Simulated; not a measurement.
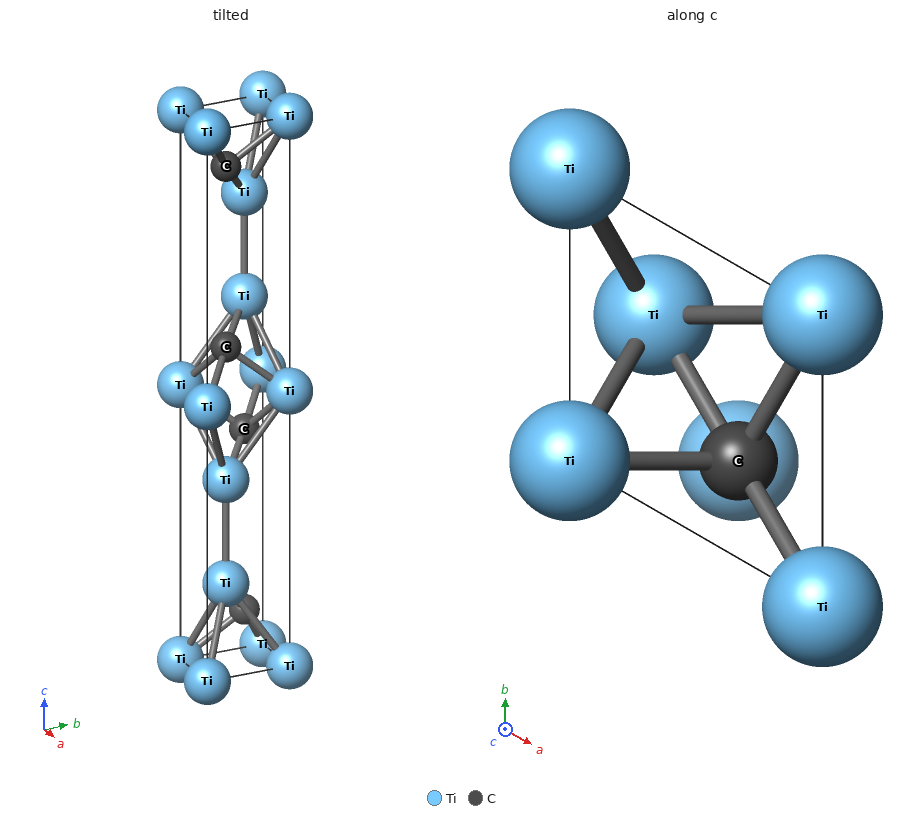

View slightly off an axis and along the c axis, drawn as a ball-and-stick model. The conventional unit cell is drawn as a box. Cell: a = 3.07 Å, b = 3.07 Å, c = 15.15 Å, α = 90.00°, β = 90.00°, γ = 120.00°.

The initial geometry was a structure listed in the Materials Project. Earlier steps of the study may have refined or changed the cell and positions. It was the input of a calculation with the program.

> In words:

Chemical formula Ti3C2. It is primitive hexagonal, space group P6_3/mmc (No. 194). Cell content: 6 Ti, 4 C, that is 2 formula units. With all contacts inside bonding distance counted, the coordination numbers are Ti 7 to 12 (mean 8.7) and C 6. Some metal-metal contacts may not be counted.

Level of theory: DFT r2SCAN, scalar-relativistic, plane waves, PAW. Settings were E_cut = 500 eV, a 12×12×4 grid in reciprocal space, Gaussian smearing of 0.1 eV, no spin polarisation.

> Is the electronic structure metallic or gapped?

No gap: in this calculation bands cross the Fermi level.

> What charge does Bader's analysis assign to each element?

Ti +1.15 to +1.73 e; C -2.02 e.

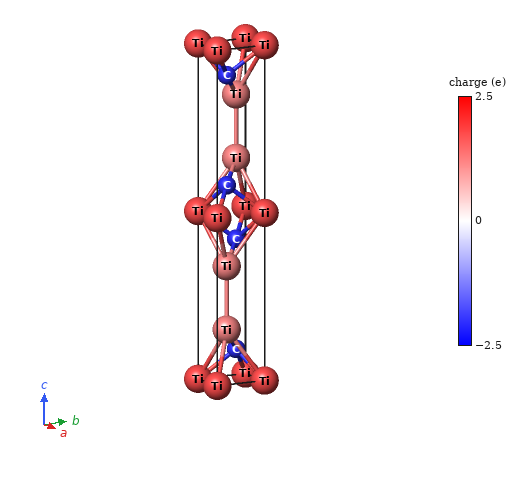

The atoms coloured by those charges. The run's cell of 10 atoms is drawn.

> Has the structure come to rest?

No. The largest force is 0.06 eV/Å, on Ti. The pressure is -1.4 GPa, so the cell would contract.

The r2SCAN single point behind this (10 atoms in its input) needed 1.9 min (wall time) on 2 threads of Arm Neoverse V2, with a peak memory of 1.3 GiB. The command was `dft run input.yaml --threads 2 --pin off --max-ram 5120MiB --backend cpu --events-out ev --progress --plain --runs-dir out`. The host was shared, so the time is rough. The program was a development build.
